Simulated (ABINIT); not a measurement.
# CuCl2 (P1) in ABINIT: single point with PBEsol

Aim: the single point of CuCl2 with PBEsol.

All numbers are computed with ABINIT 10.8.3 (patched build); they aren't measurements. Logs are shortened: lines on timing, memory, paths and dates and some standing lists are left out, and cuts for length are marked. The log counts tension as positive stress, the text compression.

### Step 1. The cell of the first run

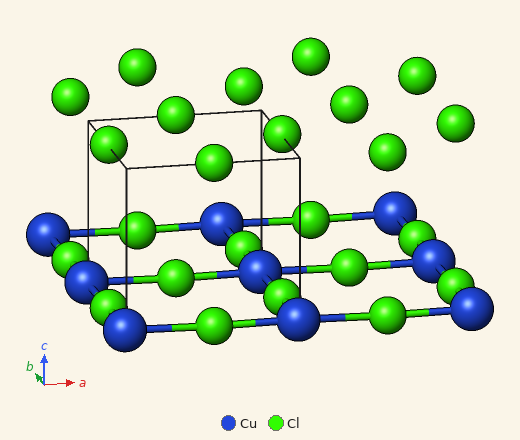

The structure, seen slightly off an axis (copper blue, chlorine green).

The cell comes from a database or a generator and needn't be the stable form of this composition.

### Step 2. Single point, PBEsol (atoms moved at random, drawn with an rms of 0.05 Å)

run.abi reads:

```
# Pseudopotentials
pp_dirpath "./"
pseudos "Cu.upf, Cl.upf"

# Structure
acell 3*1.0 Angstrom
rprim
     4.5206480000     0.0000000000     0.0000000000
     0.0000000000     4.5206480000     0.0000000000
     0.0000000000     0.0000000000     4.3177120000
ntypat 2
znucl 29 17
natom 3
typat 1 2 2
xred
    -0.0088300000     0.0002340000     0.0105820000
     0.0086820000     0.5000540000     0.0000230000
     0.5074080000     0.0076100000     0.0008160000
chkprim 0
chksymtnons 0
tolsym 1.0e-6

# Plane-wave basis
ecut 46.0

# k points
kptopt 1
ngkpt 6 6 6
nshiftk 1
shiftk 0.0 0.0 0.0

# Exchange and correlation
ixc -116133

# Bands and occupations
nband 21
occopt 3
tsmear 0.00183747

# SCF cycle
nstep 100
tolvrs 1.0e-10

# Output
iomode 3
prtwf 0
prteig 0
prtebands 0
enunit 2
prtvol 2
prtden 1
prtvha 1
prtvclmb 1
prtpot 1
prtelf 1
```

Potentials or basis: PseudoDojo NC SR PBEsol v0.4.1 standard.

Started as:

```bash
> abinit run.abi > log 2>&1
```

run.abo:

```text
.Version 10.8.3 of ABINIT
 Symmetries : space group P1 (#  1); Bravais aP (primitive triclinic)
================================================================================
 Values of the parameters that define the memory need of the present run
     intxc =       0    ionmov =       0      iscf =       7    lmnmax =       6
     lnmax =       6     mgfft =      54  mpssoang =       3    mqgrid =    3001
     natom =       3  nloc_mem =       1    nspden =       1   nspinor =       1
    nsppol =       1      nsym =       1    n1xccc =    2501    ntypat =       2
    occopt =       3   xclevel =       2
       mpw =        8924          nfft =      145800          nkpt =         112
================================================================================
================================================================================

--------------------------------------------------------------------------------
------------- Echo of variables that govern the present computation ------------
--------------------------------------------------------------------------------
 -outvars: echo values of preprocessed input variables --------
            acell      1.8897261259E+00  1.8897261259E+00  1.8897261259E+00 Bohr
              amu      6.35460000E+01  3.54527000E+01
          chkprim           0
      chksymtnons           0
             ecut      4.60000000E+01 Hartree
           enunit           2
              ixc     -116133
         kptrlatt        6    0    0      0    6    0      0    0    6
          kptrlen      4.89557590E+01
            natom           3
            nband          21
            ngfft          54      54      50
             nkpt         112
            nstep         100
             nsym           1
           ntypat           2
           occopt           3
        prtebands           0
           prteig           0
           prtelf           1
           prtpot           1
         prtvclmb           1
           prtvha           1
           prtvol           2
            prtwf           0
            rprim      4.5206480000E+00  0.0000000000E+00  0.0000000000E+00
                       0.0000000000E+00  4.5206480000E+00  0.0000000000E+00
                       0.0000000000E+00  0.0000000000E+00  4.3177120000E+00
          spgroup           1
           tolsym      1.00000000E-06
           tolvrs      1.00000000E-10
           tsmear      1.83747000E-03 Hartree
            typat      1  2  2
           xangst     -3.9917321840E-02  1.0578316320E-03  4.5690028384E-02
                       3.9248265936E-02  2.2605681150E+00  9.9307376000E-05
                       2.2938129604E+00  3.4402131280E-02  3.5232529920E-03
            xcart     -7.5432805957E-02  1.9990120718E-03  8.6341640331E-02
                       7.4168473536E-02  4.2718546263E+00  1.8766374292E-04
                       4.3346782792E+00  6.5010606267E-02  6.6579832272E-03
             xred     -8.8300000000E-03  2.3400000000E-04  1.0582000000E-02
                       8.6820000000E-03  5.0005400000E-01  2.3000000000E-05
                       5.0740800000E-01  7.6100000000E-03  8.1600000000E-04
            znucl       29.00000   17.00000

================================================================================

 chkinp: Checking input parameters for consistency.

================================================================================
== DATASET  1 ==================================================================

--- !DatasetInfo
iteration_state: {dtset: 1, }
dimensions: {natom: 3, nkpt: 112, mband: 21, nsppol: 1, nspinor: 1, nspden: 1, mpw: 8924, }
cutoff_energies: {ecut:  46.0, pawecutdg:  -1.0, }
electrons: {nelect:   3.30000000E+01, charge:   0.00000000E+00, occopt:   3.00000000E+00, tsmear:   1.83747000E-03, }
meta: {optdriver: 0, ionmov: 0, optcell: 0, iscf: 7, paral_kgb: 0, }
...

 Real(R)+Recip(G) space primitive vectors, cartesian coordinates (Bohr,Bohr^-1):
[... 592 lines left out ...]
              =  1.000000000000  1.000000000000  1.000000000000 angstroms
 Fermi (or HOMO) energy (hartree) =  -0.02571   Average Vxc (hartree)=  -0.28140
 Eigenvalues (hartree) for nkpt= 112  k points:
 kpt#   1, nband= 21, wtk=  0.00463, kpt=  0.0000  0.0000  0.0000 (reduced coord)
  -4.11966   -2.56703   -2.56666   -2.54683   -0.56493   -0.52284   -0.17083   -0.17022
  -0.10353   -0.10162   -0.09501   -0.08588   -0.08521   -0.08022   -0.05599   -0.05132
  -0.05099    0.06926    0.20504    0.31496    0.34614
      occupation numbers for kpt#   1
   2.00000    2.00000    2.00000    2.00000    2.00000    2.00000    2.00000    2.00000
   2.00000    2.00000    2.00000    2.00000    2.00000    2.00000    2.00000    2.00000
   2.00000    0.00000    0.00000    0.00000    0.00000
 kpt#   2, nband= 21, wtk=  0.00926, kpt=  0.1667  0.0000  0.0000 (reduced coord)
  -4.11966   -2.56703   -2.56666   -2.54683   -0.56183   -0.52509   -0.18500   -0.16753
  -0.10950   -0.10677   -0.09069   -0.08515   -0.08387   -0.07904   -0.05521   -0.05038
  -0.04874    0.09368    0.21446    0.32131    0.32851
      occupation numbers for kpt#   2
   2.00000    2.00000    2.00000    2.00000    2.00000    2.00000    2.00000    2.00000
   2.00000    2.00000    2.00000    2.00000    2.00000    2.00000    2.00000    2.00000
   1.99999    0.00000    0.00000    0.00000    0.00000
 kpt#   3, nband= 21, wtk=  0.00926, kpt=  0.3333  0.0000  0.0000 (reduced coord)
[... 864 lines left out ...]
  -4.11966   -2.56703   -2.56666   -2.54683   -0.53900   -0.53658   -0.23866   -0.18497
  -0.16151   -0.12468   -0.12150   -0.06748   -0.06014   -0.05198   -0.04385   -0.02788
   0.01931    0.13932    0.26199    0.26490    0.30314
      occupation numbers for kpt# 111
   2.00000    2.00000    2.00000    2.00000    2.00000    2.00000    2.00000    2.00000
   2.00000    2.00000    2.00000    2.00000    2.00000    2.00000    1.99990    1.52866
   0.00000    0.00000    0.00000    0.00000    0.00000
 kpt# 112, nband= 21, wtk=  0.00463, kpt=  0.5000  0.5000  0.5000 (reduced coord)
  -4.11966   -2.56703   -2.56666   -2.54683   -0.53693   -0.53641   -0.24867   -0.18756
  -0.16813   -0.12501   -0.12421   -0.06695   -0.05847   -0.04360   -0.04329   -0.01894
   0.03971    0.12700    0.25461    0.28896    0.29015
      occupation numbers for kpt# 112
   2.00000    2.00000    2.00000    2.00000    2.00000    2.00000    2.00000    2.00000
   2.00000    2.00000    2.00000    2.00000    2.00000    1.99988    1.99986    0.04902
   0.00000    0.00000    0.00000    0.00000    0.00000
 Fermi (or HOMO) energy (eV) =  -0.69971   Average Vxc (eV)=  -7.65720
 Eigenvalues (   eV  ) for nkpt= 112  k points:
 kpt#   1, nband= 21, wtk=  0.00463, kpt=  0.0000  0.0000  0.0000 (reduced coord)
-112.10160  -69.85240  -69.84230  -69.30285  -15.37260  -14.22725   -4.64857   -4.63202
  -2.81731   -2.76529   -2.58530   -2.33695   -2.31865   -2.18301   -1.52370   -1.39662
  -1.38738    1.88469    5.57955    8.57060    9.41898
 kpt#   2, nband= 21, wtk=  0.00926, kpt=  0.1667  0.0000  0.0000 (reduced coord)
-112.10160  -69.85241  -69.84230  -69.30285  -15.28819  -14.28830   -5.03398   -4.55862
  -2.97978   -2.90524   -2.46789   -2.31703   -2.28212   -2.15070   -1.50233   -1.37095
  -1.32626    2.54906    5.83576    8.74323    8.93924
 kpt#   3, nband= 21, wtk=  0.00926, kpt=  0.3333  0.0000  0.0000 (reduced coord)
-112.10160  -69.85244  -69.84230  -69.30285  -15.06349  -14.46651   -5.61473   -4.36060
  -3.32686   -3.09796   -2.44105   -2.31377   -2.25210   -2.12865   -1.52557   -1.23218
  -1.11779    4.08119    6.53356    7.84821    8.43636
 kpt#   4, nband= 21, wtk=  0.00463, kpt=  0.5000  0.0000  0.0000 (reduced coord)
-112.10160  -69.85245  -69.84231  -69.30285  -14.83197  -14.67494   -5.85306   -4.20125
  -3.55175   -3.17393   -2.47786   -2.31242   -2.26268   -2.11875   -1.49780   -1.19286
  -0.99550    5.15271    6.95067    7.51260    8.30554
 kpt#   5, nband= 21, wtk=  0.00926, kpt=  0.0000  0.1667  0.0000 (reduced coord)
[... 416 lines left out ...]
-112.10160  -69.85240  -69.84235  -69.30287  -14.81669  -14.62455   -5.79292   -4.17229
  -3.52666   -3.42614   -2.78098   -2.35931   -2.29775   -2.15016   -1.33477   -1.21512
  -1.18142    4.85582    6.44917    7.86765    9.18659
 kpt# 110, nband= 21, wtk=  0.00926, kpt=  0.1667  0.5000  0.5000 (reduced coord)
-112.10160  -69.85241  -69.84235  -69.30287  -14.76841  -14.61658   -5.98133   -4.66881
  -3.91934   -3.41500   -3.04078   -1.97727   -1.94373   -1.87298   -1.20743   -1.10733
  -0.69629    4.48184    6.62480    7.59155    8.98845
 kpt# 111, nband= 21, wtk=  0.00926, kpt=  0.3333  0.5000  0.5000 (reduced coord)
-112.10160  -69.85244  -69.84235  -69.30287  -14.66694  -14.60106   -6.49434   -5.03329
  -4.39482   -3.39265   -3.30622   -1.83610   -1.63645   -1.41432   -1.19324   -0.75854
   0.52550    3.79117    7.12914    7.20840    8.24894
 kpt# 112, nband= 21, wtk=  0.00463, kpt=  0.5000  0.5000  0.5000 (reduced coord)
-112.10160  -69.85245  -69.84235  -69.30287  -14.61066  -14.59639   -6.76663   -5.10369
  -4.57493   -3.40159   -3.38002   -1.82172   -1.59109   -1.18632   -1.17801   -0.51551
   1.08064    3.45573    6.92831    7.86298    7.89547
 Total charge density [el/Bohr^3]
)     Maximum=    4.4532E+00  at reduced coord.    0.9444    0.9630    0.0200
)Next maximum=    4.4531E+00  at reduced coord.    0.9444    0.9630    0.0000
)     Minimum=    1.6422E-04  at reduced coord.    0.5000    0.5000    0.5000
)Next minimum=    1.6440E-04  at reduced coord.    0.5185    0.5000    0.5000
   Integrated=    3.3000E+01

--- !EnergyTerms
iteration_state     : {dtset: 1, }
comment             : Components of total free energy in Hartree
kinetic             :  9.82626624161367E+01
hartree             :  1.10889578019300E+02
xc                  : -3.19207663494799E+01
Ewald energy        : -8.54171254354215E+01
psp_core            :  2.19157907427558E+00
local_psp           : -2.87086185274752E+02
non_local_psp       : -2.91200348789842E+01
internal            : -2.22200292428926E+02
'-kT*entropy'       : -1.02946598279119E-03
total_energy        : -2.22201321894909E+02
total_energy_eV     : -6.04640599444991E+03
band_energy         : -2.79127878583347E+01
...

 Cartesian components of stress tensor (hartree/bohr^3)
  sigma(1 1)=  6.68869790E-05  sigma(3 2)=  1.27086692E-07
  sigma(2 2)=  8.84253027E-05  sigma(3 1)= -1.16947332E-06
  sigma(3 3)= -1.43672544E-06  sigma(2 1)=  8.27869753E-07

-Cartesian components of stress tensor (GPa)         [Pressure= -1.5091E+00 GPa]
- sigma(1 1)=  1.96788286E+00  sigma(3 2)=  3.73901957E-03
- sigma(2 2)=  2.60156222E+00  sigma(3 1)= -3.44070930E-02
- sigma(3 3)= -4.22699219E-02  sigma(2 1)=  2.43567690E-02

== END DATASET(S) ==============================================================
================================================================================

 -outvars: echo values of variables after computation  --------
            acell      1.8897261259E+00  1.8897261259E+00  1.8897261259E+00 Bohr
           etotal     -2.2220132189E+02
            fcart      8.6734183534E-03 -8.6029344901E-04  4.9301234595E-04
                       1.5548199349E-03  1.1443042523E-03 -2.4802713854E-04
                      -1.0228238288E-02 -2.8401080332E-04 -2.4498520741E-04
            rprim      4.5206480000E+00  0.0000000000E+00  0.0000000000E+00
                       0.0000000000E+00  4.5206480000E+00  0.0000000000E+00
                       0.0000000000E+00  0.0000000000E+00  4.3177120000E+00
           strten      6.6886979005E-05  8.8425302674E-05 -1.4367254415E-06
                       1.2708669201E-07 -1.1694733224E-06  8.2786975295E-07
           xangst     -3.9917321840E-02  1.0578316320E-03  4.5690028384E-02
                       3.9248265936E-02  2.2605681150E+00  9.9307376000E-05
                       2.2938129604E+00  3.4402131280E-02  3.5232529920E-03
             xred     -8.8300000000E-03  2.3400000000E-04  1.0582000000E-02
                       8.6820000000E-03  5.0005400000E-01  2.3000000000E-05
                       5.0740800000E-01  7.6100000000E-03  8.1600000000E-04
 Calculation completed.
```

It took 25 min on 1 thread of Arm Neoverse V1, shared host; peak memory 0.4 GiB.

Results:

```yaml
Free_energy: -6046.4060 eV
Pressure: -1.5 GPa
Largest_force: 0.526 eV/Å
Band_gap_on_the_k_mesh: none (metal or under the smearing width)
Valence_electrons_inside_the_program's_atomic_spheres: Cu 17.27; Cl 5.03, 5.02
```

Forces on the atoms (eV/Å):
```
Cu   0.446 -0.044  0.025
Cl   0.080  0.059 -0.013
Cl  -0.526 -0.015 -0.013
```

Stress tensor (GPa, compression positive):
```
-1.97 -0.02  0.03
-0.02 -2.60  0.00
 0.03  0.00  0.04
```

Levels at points of the mesh, in eV from the Fermi level:
```
           k point  band 12  band 13  band 14  band 15  band 16  band 17  band 18  band 19  band 20  band 21
(0.00, 0.00, 0.00)    -1.64    -1.62    -1.48    -0.82    -0.70    -0.69     2.58     6.28     9.27    10.12
(0.50, 0.00, 0.00)    -1.61    -1.56    -1.42    -0.80    -0.49    -0.30     5.85     7.65     8.21     9.01
(0.00, 0.50, 0.00)    -1.72    -1.53    -1.36    -0.82    -0.51    -0.31     5.87     7.65     8.22     9.05
(0.50, 0.50, 0.00)    -1.32    -0.92    -0.29    -0.28     0.17     1.77     6.58     7.66     7.81     7.86
(0.00, 0.00, 0.50)    -1.69    -1.65    -1.37    -1.13    -0.67    -0.66     3.36     6.76     8.75     9.37
(0.50, 0.00, 0.50)    -1.71    -1.64    -1.42    -0.62    -0.50    -0.47     5.55     7.10     8.56     9.93
(0.00, 0.50, 0.50)    -1.66    -1.60    -1.45    -0.64    -0.52    -0.48     5.56     7.15     8.57     9.89
(0.50, 0.50, 0.50)    -1.12    -0.89    -0.49    -0.48     0.18     1.78     4.16     7.63     8.56     8.60
```

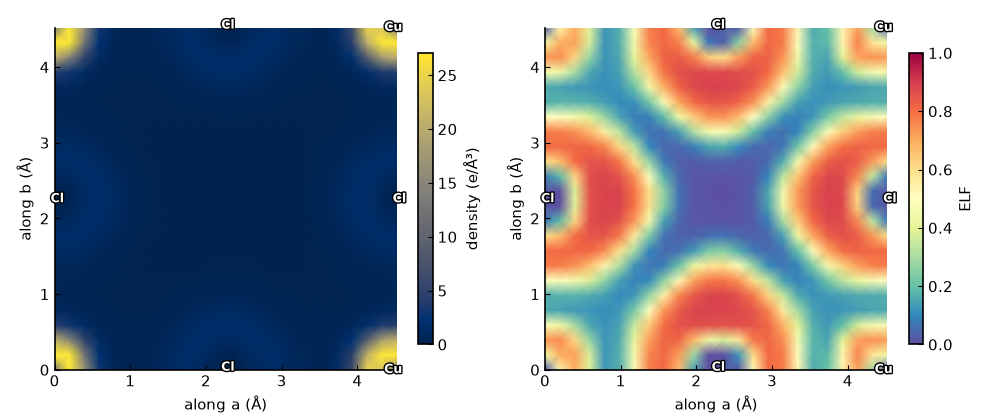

Density (left) and ELF (right) in the ab plane at z = 0.000 (fractional), which holds Cu and Cl. Only atoms in the plane are labelled. Both are smooth pseudo-fields of the valence electrons: close to the nuclei they are not physical.

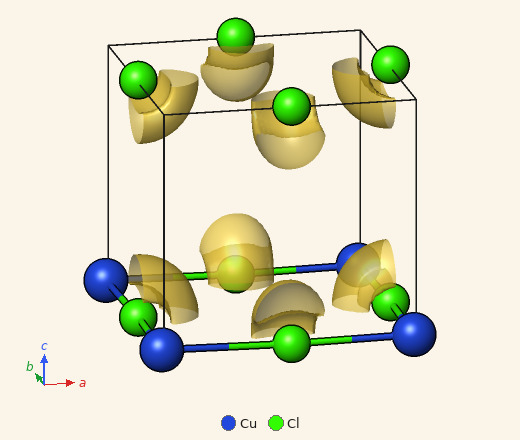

Surface of ELF = 0.84, just under the lower of the main maxima, in one cell; it is cut at the cell's faces.

ELF peaks at 0.90 beside Cl, off the lines to its neighbours, 0.8 Å from Cl.

Caveat: an odd number of electrons without spin polarisation forces a metal; a magnetic or distorted state may lie lower; the run has no spin polarisation, which matters if the crystal is magnetic; semilocal functionals often make such compounds metallic where correlation or magnetic order opens a gap, which also shifts bond lengths.
